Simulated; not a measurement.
Geometry relaxation, with input and output: C11H3 (part 1 of 3)

The run: geometry relaxation of C11H3 (slab, 28 atoms in the cell). Method and program: DFT PBE, scalar-relativistic, plane waves, PAW, no spin polarisation.

The structure derives from an entry of the Crystallography Open Database. The input holds or restrains some coordinates.

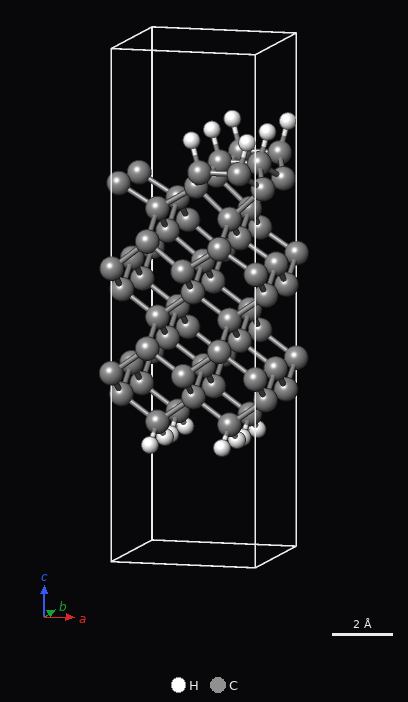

Figure 1. The starting structure (ball-and-stick view of the 1 × 2 repeat of the cell, with the vacuum cut short, seen slightly off an axis).

**Results in brief**

- outcome: converged under the restraints of the input
- electrons treated: 94
- free energy: −5605.8527 eV
- vacuum level above the Fermi level, top face: 1.77 eV
- vacuum level above the Fermi level, bottom face: 1.37 eV
- Fermi energy: 4.143 eV
- gap on the k-point mesh: 1.38 eV
- final volume: 374.84 Å³
- vacuum level above the Fermi level (upper face): 1.77 eV
- largest force (length of the vector) at the end, held atoms and coordinates included: 12.440 eV/Å
- hardware: 2 threads of Intel Xeon @ 2.10GHz (Emerald Rapids), 189 GiB of memory available, shared host
- wall time: 3.9 min (CPU time 7.4 min)
- peak memory: 0.89 GiB

**Remarks**

Warnings of the run: the exchange-correlation potential is rough where the density is thin.

**Input file**
```yaml
crystal:
  lattice:
    - [5.0508265914, 0.0, 0.0]
    - [0.0, 2.5254132957, 0.0]
    - [0.0, 0.0, 29.3869203335]
  atoms:
    - { symbol: H, position: [0.25, 0.1314227055, 0.2892443272] }
    - { symbol: H, position: [0.25, 0.8685772945, 0.2892443272] }
    - { symbol: H, position: [0.75, 0.8685772945, 0.2892443272] }
    - { symbol: H, position: [0.75, 0.1314227055, 0.2892443272] }
    - { symbol: C, position: [0.25, 0.5, 0.3116432718] }
    - { symbol: C, position: [0.75, 0.5, 0.3116432718] }
    - { symbol: C, position: [0.5, 0.5, 0.3420264634] }
    - { symbol: C, position: [0.0, 0.5, 0.3420264634] }
    - { symbol: C, position: [0.5, 0.0, 0.3724096552] }
    - { symbol: C, position: [0.0, 0.0, 0.3724096552] }
    - { symbol: C, position: [0.75, 0.0, 0.4027928468] }
    - { symbol: C, position: [0.25, 0.0, 0.4027928468] }
    - { symbol: C, position: [0.75, 0.5, 0.4331760385] }
    - { symbol: C, position: [0.25, 0.5, 0.4331760385] }
    - { symbol: C, position: [0.0038529029, 0.5, 0.4635845468] }
    - { symbol: C, position: [0.4961470971, 0.5, 0.4635845468] }
    - { symbol: C, position: [0.0040941142, 0.0, 0.4939420998] }
    - { symbol: C, position: [0.4959058858, 0.0, 0.4939420998] }
    - { symbol: C, position: [0.25, 0.0, 0.5271282783] }
    - { symbol: C, position: [0.75, 0.0, 0.5218132039] }
    - { symbol: C, position: [0.25, 0.5, 0.5593683824] }
    - { symbol: C, position: [0.75, 0.5, 0.5503766644] }
    - { symbol: C, position: [0.5183565125, 0.5, 0.5866354039] }
    - { symbol: C, position: [-0.0183565125, 0.5, 0.5866354039] }
    - { symbol: C, position: [0.6134146563, 0.0, 0.6096960369] }
    - { symbol: C, position: [0.8865853437, 0.0, 0.6096960369] }
    - { symbol: H, position: [0.5574025529, 0.0, 0.6465723231] }
    - { symbol: H, position: [0.9425974471, 0.0, 0.6465723231] }
basis:
  ecutwfc: 420
kpoints:
  mp_grid: { grid: [5, 10, 1] }
hamiltonian:
  xc: pbe
scf:
  occupations: { method: gaussian, width: 0.05 }
output:
  forces: true
  eigenvalues: true
  write_density: true
  write_potential: true
  elf: true
  volumetric_format: npy
relax:
  adjacent_minimum: "off"
  f_tol: 0.03
  max_steps: 70
  constraints: [{ sites: [0, 1, 2, 3, 4, 5, 6, 7, 8, 9, 10, 11, 12, 13] }]
efield:
  axis: 3
  dipole_correction: true
```

Command:
```bash
dft run input.yaml --threads 2 --pin off --max-ram 5120MiB --backend cpu --events-out ev --progress --plain --runs-dir out
```

**Log**
```
Engine: dft, x86_64-unknown-linux-gnu
Pseudopotentials: kind: paw
Pseudopotential: H, paw, valence charge 1, recommended cutoff 420 eV (normal), H.paw
Pseudopotential: C, paw, valence charge 4, recommended cutoff 420 eV (normal), C.paw
Functional definition: PBE
  parameter kappa = 0.804
  parameter beta = 0.06672455060314922
  exchange = pbe_x(kappa = kappa, mu = beta*pi^2/3)
  correlation = pbe_c(beta = beta)
Crystal: 28 atoms, lattice volume = 374.843 Å³
Basis set: ecut = 420 eV, 7327 PW (Γ), exchange–correlation on 72×36×400 points (8 copies of the dense FFT grid, shifted against one another)
Bands: 75, of which v1, the nominal top of the filled ones, is band 47 counted from 1 (46 counted from 0)
Symmetry: 4 space group operations
Space group: Pmm2 (ITA 25), of the structure as read, at distance tolerance 7.2e-5 Å
k-points: 18 of 50
Non-local potential: H, projectors of the file, l = 0: 2, l = 1: 1
Non-local potential: C, projectors of the file, l = 0: 2, l = 1: 2, l = 2: 1
PAW form: soft (Blöchl's): semilocal exchange-correlation on the pseudo side does not see the compensation charge
PAW one-centre angular grid: H, 110 points (default); XC on 64 Gauss nodes
PAW one-centre angular grid: C, 110 points (default); XC on 64 Gauss nodes
Initial density: superposition of atomic densities (neutral atoms: chi_scale 0, normalization atom), corrected by the library's trained network
Initial wavefunctions: pseudopotential atomic-orbital guess
Functional: x = pbe(κ = 0.804, μ = 0.2195149727645171), c = pbe(β = 0.06672455060314922)
SCF iter   1: F=—  HF=-5604.676537 eV  |F-HF|=—  |Δ(HF+E_count)|=         —  Δρ=6.57e-3  dr2=4.62e-1  ethr=1.77e-3  p=-0.151 e·Å  D=-7.28e-2 V/Å  ΔV_dip=2.14 eV  dr2_dipole=4.24e-2  V_vac-E_F(+/−)=3.02/0.88 eV  ⟨swp⟩=10.8  Hψ=8837  notcnv=0  defer=242
efield: sawtooth ramp at fractional position 0.9179 (placed from the atoms, in the widest stretch of the axis that holds none; the zero of the levels goes with the place), width 0.1000; the density the first Hamiltonian is built on has a dipole p = -0.151 e·Å; the dipole correction subtracts the counter field D = -7.28e-2 V/Å, which shifts the + side's vacuum level by +2.14 eV against the − side's; the planar-averaged density in the ramp window peaks in size at 2.2e-5 e/Å³
preconditioner: auto → Resta (q_TF=auto, 2.167 Å⁻¹)  ε∞=2.4  [insulator: Δε(μ)=1.063 eV  Ē_g=15.742 eV  σ=0.050 eV  W_gap=1.00  n_scr=54 (ndim 8)  ℏωp=18.6 eV  f_vac=0.571  D(μ)=0.00/eV (n_scr^D=0)  ε∞_Penn≈2.4  vacuum switching on, ρ_ref=1.8e-2 e/Å³]
SCF iter   2: F=—  HF=-5604.581735 eV  |F-HF|=—  |Δ(HF+E_count)|=   9.48e-2  Δρ=2.74e-3  dr2=2.60e-2  ethr=4.92e-4  p=-0.052 e·Å  D=-2.51e-2 V/Å  ΔV_dip=0.74 eV  dr2_dipole=5.71e-4  V_vac-E_F(+/−)=2.06/1.32 eV  ⟨swp⟩=3.2  Hψ=2196  notcnv=0  defer=395
SCF iter   3: F=—  HF=-5604.582275 eV  |F-HF|=—  |Δ(HF+E_count)|=   5.39e-4  Δρ=1.33e-3  dr2=4.32e-3  ethr=2.76e-5  p=-0.058 e·Å  D=-2.79e-2 V/Å  ΔV_dip=0.82 eV  dr2_dipole=1.65e-4  V_vac-E_F(+/−)=2.08/1.26 eV  ⟨swp⟩=2.8  Hψ=1935  notcnv=0  defer=393
SCF iter   4: F=—  HF=-5604.584597 eV  |F-HF|=—  |Δ(HF+E_count)|=   2.32e-3  Δρ=4.25e-4  dr2=1.15e-3  ethr=4.60e-6  p=-0.044 e·Å  D=-2.11e-2 V/Å  ΔV_dip=0.62 eV  dr2_dipole=4.83e-5  V_vac-E_F(+/−)=1.96/1.34 eV  ⟨swp⟩=2.9  Hψ=2219  notcnv=0  defer=387
SCF iter   5: F=—  HF=-5604.584622 eV  |F-HF|=—  |Δ(HF+E_count)|=   2.47e-5  Δρ=1.05e-4  dr2=3.35e-5  ethr=1.22e-6  p=-0.044 e·Å  D=-2.13e-2 V/Å  ΔV_dip=0.62 eV  dr2_dipole=5.07e-6  V_vac-E_F(+/−)=1.98/1.36 eV  ⟨swp⟩=2.5  Hψ=2032  notcnv=0  defer=387
SCF iter   6: F=-5604.584638 eV  HF=-5604.584641 eV  |F-HF|=2.76e-6  |Δ(HF+E_count)|=   1.93e-5  Δρ=3.19e-5  dr2=6.31e-6  ethr=2.39e-8  p=-0.042 e·Å  D=-2.03e-2 V/Å  ΔV_dip=0.60 eV  dr2_dipole=5.17e-7  V_vac-E_F(+/−)=1.97/1.37 eV  ⟨swp⟩=33.4  Hψ=18507  notcnv=0
SCF 1 converged in 6 iterations: F = -5604.584638 eV  dr2 = 6.31e-6
  Residual-converged pass: ⟨swp⟩=1.0  Hψ=1422  notcnv=0  max |occ|·‖R‖ = 7.0e-9 eV (tolerance 1.0e-8 eV)  dr2=6.31e-6  dr2_onsite=3.17e-8  max |Δocc| = 1.7e-96
  greatest PAW one-centre occupation: 0.673 electrons in one spin orbital (limit 2), on the C atom at site 25 (counted from 0), in its partial waves of l = 0
relax step   1: F+E_penalty+E_count = -5604.58463841 eV  Δ(F+E_penalty+E_count) = +0.000e0 eV  max|allowed force component| = 7.214e0 eV/Å  Δτ_max = 0.0000 Å  (6 SCF iters, dr2 threshold 2.25e-5 eV, accepted)
Initial density: handed on by an earlier stage of this run
Initial wavefunctions: those handed on with the density
iter 1 solved again at ethr=4.81e-4 eV; its pass at ethr=3.10e-3 eV (dr2=4.52e-1 eV) is discarded
SCF iter   1: F=—  HF=-5605.735252 eV  |F-HF|=—  |Δ(HF+E_count)|=         —  Δρ=1.26e-2  dr2=4.10e-1  ethr=4.81e-4  p=-0.042 e·Å  D=-2.03e-2 V/Å  ΔV_dip=0.60 eV  dr2_dipole=3.78e-7  V_vac-E_F(+/−)=1.97/1.37 eV  ⟨swp⟩=1.3  Hψ=5219  notcnv=0  defer=397
efield: sawtooth ramp at fractional position 0.9179 (handed on by an earlier solve), width 0.1000; the density the first Hamiltonian is built on has a dipole p = -0.042 e·Å; the dipole correction subtracts the counter field D = -2.03e-2 V/Å, which shifts the + side's vacuum level by +0.60 eV against the − side's; the planar-averaged density in the ramp window peaks in size at 3.8e-6 e/Å³
preconditioner: auto → Resta (q_TF=auto, 2.167 Å⁻¹)  ε∞=2.4  [insulator: Δε(μ)=1.379 eV  Ē_g=15.743 eV  σ=0.050 eV  W_gap=1.00  n_scr=54 (ndim 8)  ℏωp=18.6 eV  f_vac=0.574  D(μ)=0.00/eV (n_scr^D=0)  ε∞_Penn≈2.4  vacuum switching on, ρ_ref=1.8e-2 e/Å³]
SCF iter   2: F=—  HF=-5605.643465 eV  |F-HF|=—  |Δ(HF+E_count)|=   9.18e-2  Δρ=5.26e-3  dr2=4.39e-2  ethr=4.36e-4  p=-0.042 e·Å  D=-2.04e-2 V/Å  ΔV_dip=0.60 eV  dr2_dipole=5.80e-5  V_vac-E_F(+/−)=1.97/1.37 eV  ⟨swp⟩=2.9  Hψ=1730  notcnv=0  defer=398
SCF iter   3: F=—  HF=-5605.639663 eV  |F-HF|=—  |Δ(HF+E_count)|=   3.80e-3  Δρ=1.67e-3  dr2=5.29e-3  ethr=4.67e-5  p=-0.045 e·Å  D=-2.16e-2 V/Å  ΔV_dip=0.63 eV  dr2_dipole=3.94e-4  V_vac-E_F(+/−)=2.00/1.37 eV  ⟨swp⟩=2.1  Hψ=2139  notcnv=0  defer=401
SCF iter   4: F=—  HF=-5605.639693 eV  |F-HF|=—  |Δ(HF+E_count)|=   3.03e-5  Δρ=3.80e-4  dr2=6.10e-4  ethr=5.63e-6  p=-0.031 e·Å  D=-1.48e-2 V/Å  ΔV_dip=0.43 eV  dr2_dipole=8.88e-5  V_vac-E_F(+/−)=1.81/1.37 eV  ⟨swp⟩=2.1  Hψ=1855  notcnv=0  defer=401
SCF iter   5: F=-5605.639636 eV  HF=-5605.639663 eV  |F-HF|=2.68e-5  |Δ(HF+E_count)|=   3.03e-5  Δρ=9.85e-5  dr2=5.27e-5  ethr=1.06e-7  p=-0.034 e·Å  D=-1.65e-2 V/Å  ΔV_dip=0.48 eV  dr2_dipole=9.85e-6  V_vac-E_F(+/−)=1.86/1.37 eV  ⟨swp⟩=26.9  Hψ=17202  notcnv=0
SCF 2 converged in 5 iterations: F = -5605.639636 eV  dr2 = 5.27e-5
  greatest PAW one-centre occupation: 0.666 electrons in one spin orbital (limit 2), on the C atom at site 4 (counted from 0), in its partial waves of l = 0
relax step   2: F+E_penalty+E_count = -5605.63963643 eV  Δ(F+E_penalty+E_count) = -1.055e0 eV  max|allowed force component| = 2.940e0 eV/Å  Δτ_max = 0.1853 Å  (5 SCF iters, dr2 threshold 1.00e-4 eV, accepted)
SCF iter   1: F=—  HF=-5605.792094 eV  |F-HF|=—  |Δ(HF+E_count)|=         —  Δρ=5.87e-3  dr2=7.85e-2  ethr=5.13e-4  p=-0.034 e·Å  D=-1.65e-2 V/Å  ΔV_dip=0.48 eV  dr2_dipole=1.01e-4  V_vac-E_F(+/−)=1.85/1.37 eV  ⟨swp⟩=4.4  Hψ=3037  notcnv=0  defer=400
efield: sawtooth ramp at fractional position 0.9179 (handed on by an earlier solve), width 0.1000; the density the first Hamiltonian is built on has a dipole p = -0.034 e·Å; the dipole correction subtracts the counter field D = -1.65e-2 V/Å, which shifts the + side's vacuum level by +0.48 eV against the − side's; the planar-averaged density in the ramp window peaks in size at 4.1e-6 e/Å³
preconditioner: auto → Resta (q_TF=auto, 2.167 Å⁻¹)  ε∞=2.4  [insulator: Δε(μ)=1.380 eV  Ē_g=15.798 eV  σ=0.050 eV  W_gap=1.00  n_scr=54 (ndim 8)  ℏωp=18.6 eV  f_vac=0.577  D(μ)=0.00/eV (n_scr^D=0)  ε∞_Penn≈2.4  vacuum switching on, ρ_ref=1.8e-2 e/Å³]
SCF iter   2: F=—  HF=-5605.768682 eV  |F-HF|=—  |Δ(HF+E_count)|=   2.34e-2  Δρ=2.69e-3  dr2=1.33e-2  ethr=8.35e-5  p=-0.028 e·Å  D=-1.37e-2 V/Å  ΔV_dip=0.40 eV  dr2_dipole=8.11e-5  V_vac-E_F(+/−)=1.77/1.37 eV  ⟨swp⟩=2.0  Hψ=2201  notcnv=0  defer=409
SCF iter   3: F=—  HF=-5605.765678 eV  |F-HF|=—  |Δ(HF+E_count)|=   3.00e-3  Δρ=5.00e-4  dr2=7.38e-4  ethr=1.41e-5  p=-0.020 e·Å  D=-9.70e-3 V/Å  ΔV_dip=0.29 eV  dr2_dipole=2.99e-5  V_vac-E_F(+/−)=1.66/1.37 eV  ⟨swp⟩=2.1  Hψ=1726  notcnv=0  defer=409
SCF iter   4: F=—  HF=-5605.765564 eV  |F-HF|=—  |Δ(HF+E_count)|=   1.14e-4  Δρ=1.42e-4  dr2=5.34e-5  ethr=7.85e-7  p=-0.023 e·Å  D=-1.09e-2 V/Å  ΔV_dip=0.32 eV  dr2_dipole=3.14e-6  V_vac-E_F(+/−)=1.69/1.37 eV  ⟨swp⟩=2.0  Hψ=2024  notcnv=0  defer=410
SCF iter   5: F=-5605.765564 eV  HF=-5605.765572 eV  |F-HF|=7.55e-6  |Δ(HF+E_count)|=   7.85e-6  Δρ=4.02e-5  dr2=9.85e-6  ethr=5.68e-8  p=-0.021 e·Å  D=-1.04e-2 V/Å  ΔV_dip=0.31 eV  dr2_dipole=2.15e-6  V_vac-E_F(+/−)=1.68/1.37 eV  ⟨swp⟩=28.4  Hψ=17405  notcnv=0
SCF 3 converged in 5 iterations: F = -5605.765564 eV  dr2 = 9.85e-6
relax step   3: F+E_penalty+E_count = -5605.76556424 eV  Δ(F+E_penalty+E_count) = -1.259e-1 eV  max|allowed force component| = 1.084e0 eV/Å  Δτ_max = 0.0594 Å  (5 SCF iters, dr2 threshold 1.00e-4 eV, accepted)
SCF iter   1: F=—  HF=-5605.863102 eV  |F-HF|=—  |Δ(HF+E_count)|=         —  Δρ=5.24e-3  dr2=5.93e-2  ethr=1.21e-3  p=-0.021 e·Å  D=-1.04e-2 V/Å  ΔV_dip=0.31 eV  dr2_dipole=1.51e-4  V_vac-E_F(+/−)=1.67/1.37 eV  ⟨swp⟩=3.6  Hψ=3120  notcnv=0  defer=213
efield: sawtooth ramp at fractional position 0.9179 (handed on by an earlier solve), width 0.1000; the density the first Hamiltonian is built on has a dipole p = -0.021 e·Å; the dipole correction subtracts the counter field D = -1.04e-2 V/Å, which shifts the + side's vacuum level by +0.31 eV against the − side's; the planar-averaged density in the ramp window peaks in size at 4.3e-6 e/Å³
preconditioner: auto → Resta (q_TF=auto, 2.167 Å⁻¹)  ε∞=2.4  [insulator: Δε(μ)=1.378 eV  Ē_g=15.721 eV  σ=0.050 eV  W_gap=1.00  n_scr=54 (ndim 8)  ℏωp=18.6 eV  f_vac=0.575  D(μ)=0.00/eV (n_scr^D=0)  ε∞_Penn≈2.4  vacuum switching on, ρ_ref=1.8e-2 e/Å³]
SCF iter   2: F=—  HF=-5605.851148 eV  |F-HF|=—  |Δ(HF+E_count)|=   1.20e-2  Δρ=2.14e-3  dr2=6.39e-3  ethr=6.31e-5  p=-0.028 e·Å  D=-1.37e-2 V/Å  ΔV_dip=0.40 eV  dr2_dipole=4.30e-7  V_vac-E_F(+/−)=1.77/1.37 eV  ⟨swp⟩=2.0  Hψ=2282  notcnv=0  defer=384
SCF iter   3: F=—  HF=-5605.851070 eV  |F-HF|=—  |Δ(HF+E_count)|=   7.81e-5  Δρ=6.87e-4  dr2=7.46e-4  ethr=6.80e-6  p=-0.028 e·Å  D=-1.35e-2 V/Å  ΔV_dip=0.40 eV  dr2_dipole=1.59e-8  V_vac-E_F(+/−)=1.77/1.37 eV  ⟨swp⟩=2.0  Hψ=1577  notcnv=0  defer=384
SCF iter   4: F=—  HF=-5605.851126 eV  |F-HF|=—  |Δ(HF+E_count)|=   5.65e-5  Δρ=1.05e-4  dr2=4.05e-5  ethr=1.06e-7  p=-0.028 e·Å  D=-1.33e-2 V/Å  ΔV_dip=0.39 eV  dr2_dipole=2.87e-7  V_vac-E_F(+/−)=1.76/1.37 eV  ⟨swp⟩=25.1  Hψ=16282  notcnv=0
SCF iter   5: F=-5605.851128 eV  HF=-5605.851130 eV  |F-HF|=1.44e-6  |Δ(HF+E_count)|=   3.49e-6  Δρ=2.31e-5  dr2=4.63e-6  ethr=4.31e-8  p=-0.027 e·Å  D=-1.31e-2 V/Å  ΔV_dip=0.39 eV  dr2_dipole=6.08e-8  V_vac-E_F(+/−)=1.76/1.37 eV  ⟨swp⟩=17.7  Hψ=13494  notcnv=0
SCF 4 converged in 5 iterations: F = -5605.851128 eV  dr2 = 4.63e-6
  Residual-converged pass: ⟨swp⟩=1.0  Hψ=1422  notcnv=0  max |occ|·‖R‖ = 7.1e-9 eV (tolerance 1.0e-8 eV)  dr2=4.63e-6  dr2_onsite=1.52e-8  max |Δocc| = 1.1e-96
relax step   4: F+E_penalty+E_count = -5605.85112813 eV  Δ(F+E_penalty+E_count) = -8.556e-2 eV  max|allowed force component| = 8.013e-2 eV/Å  Δτ_max = 0.0852 Å  (5 SCF iters, dr2 threshold 1.00e-4 eV, accepted)
```
